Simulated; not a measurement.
Band-structure calculation of WSe$_{2}$ (part 1 of 2)

WSe$_{2}$ (P6₃/mmc, 6 atoms in the cell), computed with DFT, PBEsol, all-electron LAPW, scalar-relativistic, no spin polarisation.

The structure derives from an entry of the Crystallography Open Database. Figures and captions count atoms from 1; the log counts them from 0 in places.

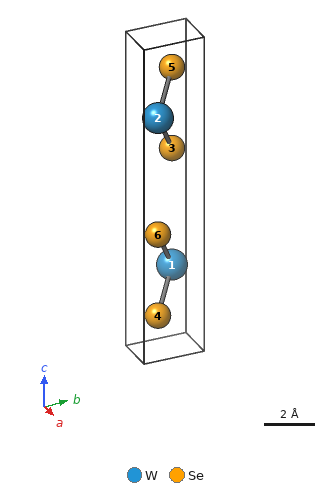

Fig. 1: The structure (ball-and-stick view of the cell of the calculation, seen slightly off an axis; atoms are numbered from 1 in the order of the input). Near neighbours in the crystal (not all of them lie inside the picture): W has 6 Se at 2.53 Å; Se has 3 W at 2.53 Å.

Input file:
```yaml
crystal:
  lattice:
    - [3.2899984505, 0.0, 0.0]
    - [-1.6449992252, 2.8492222365, 0.0]
    - [0.0, 0.0, 12.97]
  atoms:
    - { symbol: W, position: [0.3333333333, 0.6666666667, 0.25] }
    - { symbol: W, position: [0.6666666667, 0.3333333333, 0.75] }
    - { symbol: Se, position: [0.3333333333, 0.6666666667, 0.621] }
    - { symbol: Se, position: [0.6666666667, 0.3333333333, 0.121] }
    - { symbol: Se, position: [0.3333333333, 0.6666666667, 0.879] }
    - { symbol: Se, position: [0.6666666667, 0.3333333333, 0.379] }
kpoints:
  mp_grid: { grid: [11, 11, 3] }
  band_path:
    path:
      - [0.0, 0.0, 0.0]
      - [0.5, 0.0, 0.0]
      - [0.3333333333, 0.3333333333, 0.0]
      - [0.0, 0.0, 0.0]
      - [0.0, 0.0, 0.5]
      - [0.5, 0.0, 0.5]
      - [0.3333333333, 0.3333333333, 0.5]
      - [0.0, 0.0, 0.5]
      - [0.5, 0.0, 0.5]
    npoints: 14
scf:
  occupations: { method: fermi_dirac, width: 0.08 }
hamiltonian:
  xc: pbesol
  pseudopotentials: { kind: all_electron, lapw: { basis_error: 0.0005 } }
output:
  forces: true
  stress: true
  eigenvalues: true
  populations: true
  dos: { projected: true, de: 0.2, e_range: [-14, 8] }
```

Command:
```bash
dft run input.yaml --threads 2 --pin off --max-ram 8192MiB --backend cpu --events-out ev --progress --plain --runs-dir out
```

Log:
```
W: projections on atomic orbitals take those of the free atom 1s2 2s2 2p6 3s2 3p6 3d10 4s2 4p6 4d10 4f14 5s2 5p6 5d4 6s2, of charge +0.00 (hamiltonian.pseudopotentials.projection_atoms)
Se: projections on atomic orbitals take those of the free atom 1s2 2s2 2p6 3s2 3p6 3d10 4s2 4p4, of charge +0.00 (hamiltonian.pseudopotentials.projection_atoms)
LAPW: plane waves up to 9.418 Å⁻¹, error target 5.0e-4 eV per atom; small_component_spin mean_spin; Se in spheres of 1.207 Å, 24 of its electrons in bands, Dirac shells []; W in spheres of 1.325 Å, 44 of its electrons in bands, Dirac shells [] (how accurate: hamiltonian.pseudopotentials.lapw.basis_error, Limitations)
Engine: dft, x86_64-unknown-linux-gnu
Pseudopotentials: kind: all_electron
Pseudopotential: W, LAPW, valence charge 44, lapw/all_electron/scalar/gaussian/W, Koelling and Harmon's equation, gaussian nucleus
Pseudopotential: Se, LAPW, valence charge 24, lapw/all_electron/scalar/gaussian/Se, Koelling and Harmon's equation, gaussian nucleus
Functional definition: PBEsol
  exchange = pbesol_x
  correlation = pbesol_c
Crystal: 6 atoms, lattice volume = 121.580 Å³
Basis set: ecut = 337.9720465117294 eV, 1683 PW (Γ), exchange–correlation at level 2
Bands: 111, of which v1, the nominal top of the filled ones, is band 92 counted from 1 (91 counted from 0)
Symmetry: 24 space group operations
Space group: P63/mmc (ITA 194), of the structure as read, at distance tolerance 5.0e-5 Å
k-points: 32 of 363
Non-local potential: W, projectors of the file, none
Non-local potential: Se, projectors of the file, none
Initial density: superposition of atomic densities (chi_scale 0.1, normalization cell, long waves kept (reshape's long-wave potential 0.09 eV rms))
Initial wavefunctions: plane waves of lowest kinetic energy (no species holds an atomic orbital)
Functional: x = pbesol(κ = 0.804, μ = 0.12345679012345678), c = pbesol(β = 0.046)
iter 1 solved again at ethr=8.94e-4 eV; its pass at ethr=1.00e-1 eV (dr2=1.64e0 eV) is discarded
SCF iter   1: F=—  HF=-1142475.356187 eV  |F-HF|=—  |Δ(HF+E_count)|=         —  Δρ=2.69e-2  dr2=1.65e0  ethr=8.94e-4  ⟨swp⟩=2.1  Hψ=21816  notcnv=0
preconditioner: auto → Resta (q_TF=auto, 2.923 Å⁻¹)  ε∞=2.6  [insulator: Δε(μ)=0.967 eV  Ē_g=21.552 eV  σ=0.080 eV  W_gap=0.99  n_scr=54 (ndim 8)  ℏωp=26.9 eV  f_vac=0.158  D(μ)=0.00/eV (n_scr^D=0)  ε∞_Penn≈2.6]
SCF iter   2: F=—  HF=-1142474.861565 eV  |F-HF|=—  |Δ(HF+E_count)|=   4.95e-1  Δρ=1.35e-2  dr2=3.19e-1  ethr=8.94e-4  ⟨swp⟩=2.1  Hψ=11045  notcnv=0
SCF iter   3: F=—  HF=-1142474.815181 eV  |F-HF|=—  |Δ(HF+E_count)|=   4.64e-2  Δρ=6.34e-3  dr2=9.13e-2  ethr=1.73e-4  ⟨swp⟩=2.0  Hψ=10780  notcnv=0
SCF iter   4: F=—  HF=-1142474.778207 eV  |F-HF|=—  |Δ(HF+E_count)|=   3.70e-2  Δρ=2.60e-3  dr2=2.19e-2  ethr=4.96e-5  ⟨swp⟩=2.0  Hψ=10438  notcnv=0
SCF iter   5: F=—  HF=-1142474.775909 eV  |F-HF|=—  |Δ(HF+E_count)|=         —  Δρ=1.28e-3  dr2=2.90e-3  ethr=1.19e-5  ⟨swp⟩=2.0  Hψ=10436  notcnv=0
the basis was enlarged: its passes take 958.2 KiB over the memory plan, 2 of 2 planned eigensolver slots
SCF iter   6: F=—  HF=-1142474.775878 eV  |F-HF|=—  |Δ(HF+E_count)|=   3.08e-5  Δρ=4.22e-4  dr2=2.91e-4  ethr=1.58e-6  ⟨swp⟩=2.0  Hψ=10436  notcnv=0
SCF iter   7: F=—  HF=-1142474.776037 eV  |F-HF|=—  |Δ(HF+E_count)|=   1.59e-4  Δρ=1.21e-4  dr2=3.85e-5  ethr=1.58e-7  ⟨swp⟩=2.8  Hψ=10488  notcnv=0
iter 8 solved again at ethr=1.31e-9 eV; its pass at ethr=2.09e-8 eV (dr2=2.42e-6 eV) is discarded
SCF iter   8: F=—  HF=-1142474.776051 eV  |F-HF|=—  |Δ(HF+E_count)|=   1.36e-5  Δρ=3.37e-5  dr2=2.42e-6  ethr=1.31e-9  ⟨swp⟩=2.0  Hψ=17850  notcnv=0
SCF iter   9: F=—  HF=-1142474.776051 eV  |F-HF|=—  |Δ(HF+E_count)|=   3.36e-7  Δρ=1.55e-5  dr2=7.21e-7  ethr=1.31e-9  ⟨swp⟩=3.0  Hψ=10592  notcnv=0
SCF iter  10: F=-1142474.776051 eV  HF=-1142474.776051 eV  |F-HF|=4.31e-8  |Δ(HF+E_count)|=   8.96e-8  Δρ=4.07e-6  dr2=2.46e-8  ethr=3.92e-10  ⟨swp⟩=3.0  Hψ=10573  notcnv=0
SCF 1 converged in 10 iterations: F = -1142474.776051 eV  dr2 = 2.46e-8
```

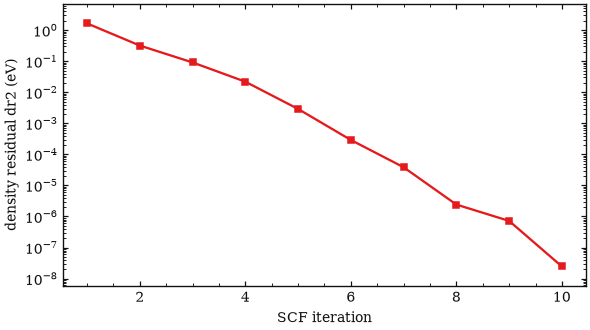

Fig. 2: Convergence of the self-consistent field: density residual dr2 against the SCF iteration. The residual falls at every step.

```
NSCF: frozen V_eff on 113 k-points
SCF converged after 10 iterations
Free energy (F): -1142474.776051 eV
Harris-Foulkes:  -1142474.776051 eV  (|F-HF|=4.31e-8)
Internal energy: -1142474.775935 eV  (E = F + TS)
E sigma→0 (E₀):  -1142474.775993 eV
Entropy (-TS):   -0.000117 eV (-0.019 meV/atom)
Fermi energy:    15.409440 eV
--- Per-component energies (eV) ---
  E_band       = -15791.163671
  E_kinetic    = 1253952.679515
  E_xc         = -26810.322157
  E_electrostatic = -2369617.133293  (all electrons and nuclei)
  E_smearing   = -0.000117  (= −TS)
  E_closure    = 0.000000  (closes the sum)
  E_atoms      = -1142431.291971  (free atoms, spherical and without spin; not in F)
  Σ components = -1142474.776051   (vs F -1142474.776051, Δ=0.00e0)
  Basis errors (estimates in eV, not in F): energy 2.2e-4 per atom: plane waves 2.0e-4 (1.1e-4 summed), levels above the bands 2.8e-58, relativity 1.2e-8, radial functions 2.2e-5, core shells 7.4e-8; eigenvalues (radial functions only) 7.4e-7; not estimated: angular momenta, meshes, grids; target (lapw.basis_error) 5.0e-4; muffin-tin radii Se 1.207 Å, W 1.325 Å
--- Forces (eV/Å), atoms counted from 1 ---
  atom   1  W     -0.00000000    -0.00000000     0.00000000
  atom   2  W      0.00000000     0.00000000    -0.00000000
  atom   3  Se    -0.00000000    -0.00000000     0.12544991
  atom   4  Se     0.00000000     0.00000000     0.12544991
  atom   5  Se    -0.00000000    -0.00000000    -0.12544991
  atom   6  Se     0.00000000     0.00000000    -0.12544991
  max |Σ_I F_I| component: 1.39e-17 eV/Å
--- Stress (GPa, compression-positive) ---
       -1.560270       0.000000      -0.000000
        0.000000      -1.560270      -0.000000
       -0.000000      -0.000000      -0.491658
  P = ⅓ Tr σ = -1.2041 GPa (-12.041 kbar)
--- Band table (eV; the first three rows and the last of 32) ---
  k-point 0: bands = ["-402.8707", "-402.8707", "-402.8646", "-402.8646", "-402.8646", "-402.8646", "-218.1593", "-218.1593", "-218.1593", "-218.1593", "-218.1483", "-218.1483", "-218.1483", "-218.1483", "-218.1449", "-218.1449", "-192.7424", "-192.7424", "-192.7424", "-192.7424", "-132.4205", "-132.4205", "-132.4205", "-132.4205", "-132.4205", "-132.4205", "-132.4205", "-132.4205", "-132.3822", "-132.3822", "-132.3822", "-132.3822", "-59.2193", "-59.2193", "-32.8658", "-32.8658", "-32.8657", "-32.8657", "-32.8651", "-32.8651", "-32.8651", "-32.8651", "-32.8396", "-32.8396", "-32.8393", "-32.8393", "-32.8385", "-32.8385", "-32.8382", "-32.8382", "-32.8286", "-32.8284", "-32.8265", "-32.8262", "-23.5121", "-23.5121", "-23.3763", "-23.3763", "-23.3763", "-23.3763", "-13.5194", "-13.5194", "-13.5194", "-13.5194", "-13.5098", "-13.5098", "-13.5050", "-13.5050", "-13.5050", "-13.5050", "-13.5021", "-13.5021", "-13.4975", "-13.4975", "-0.2939", "-0.0405", "0.8872", "1.3125", "7.8365", "8.9553", "11.3470", "12.3202", "12.3202", "12.3374", "12.3374", "13.4439", "13.4439", "13.4990", "13.4990", "13.8671", "13.9469", "14.9937", "17.6349", "17.6349", "17.6853", "17.6853", "17.7352", "17.7352", "17.9467", "17.9467", "19.4072", "20.1008", "22.5817", "23.0342", "23.2186", "24.8352", "25.0649", "25.0649", "25.5998", "25.5998", "25.9333"]
  k-point 1: bands = ["-402.8707", "-402.8707", "-402.8646", "-402.8646", "-402.8646", "-402.8646", "-218.1593", "-218.1593", "-218.1593", "-218.1593", "-218.1483", "-218.1483", "-218.1483", "-218.1483", "-218.1449", "-218.1449", "-192.7424", "-192.7424", "-192.7424", "-192.7424", "-132.4205", "-132.4205", "-132.4205", "-132.4205", "-132.4205", "-132.4205", "-132.4205", "-132.4205", "-132.3822", "-132.3822", "-132.3822", "-132.3822", "-59.2193", "-59.2193", "-32.8658", "-32.8658", "-32.8657", "-32.8657", "-32.8651", "-32.8651", "-32.8651", "-32.8651", "-32.8395", "-32.8395", "-32.8394", "-32.8394", "-32.8384", "-32.8384", "-32.8383", "-32.8383", "-32.8286", "-32.8284", "-32.8264", "-32.8263", "-23.5121", "-23.5121", "-23.3763", "-23.3763", "-23.3763", "-23.3763", "-13.5194", "-13.5194", "-13.5194", "-13.5194", "-13.5098", "-13.5098", "-13.5050", "-13.5050", "-13.5050", "-13.5050", "-13.5021", "-13.5021", "-13.4975", "-13.4975", "-0.2430", "-0.1199", "1.0076", "1.2166", "8.0558", "8.5894", "11.8847", "12.3244", "12.3244", "12.3330", "12.3330", "12.9201", "13.4577", "13.4577", "13.4852", "13.4852", "14.5799", "14.9047", "17.6364", "17.6364", "17.6518", "17.6518", "17.8087", "17.8087", "17.9046", "17.9046", "19.6022", "19.9494", "22.6731", "22.8986", "23.4825", "24.2143", "25.1806", "25.1806", "25.4446", "25.4446", "26.1999"]
```

Time and hardware: the run behind this (6 atoms in its input) took 91 s of wall time on 2 threads of Intel Xeon 6975P-C (Granite Rapids), with a peak memory of 1.2 GiB. The host was shared with other jobs. The program was a development build.
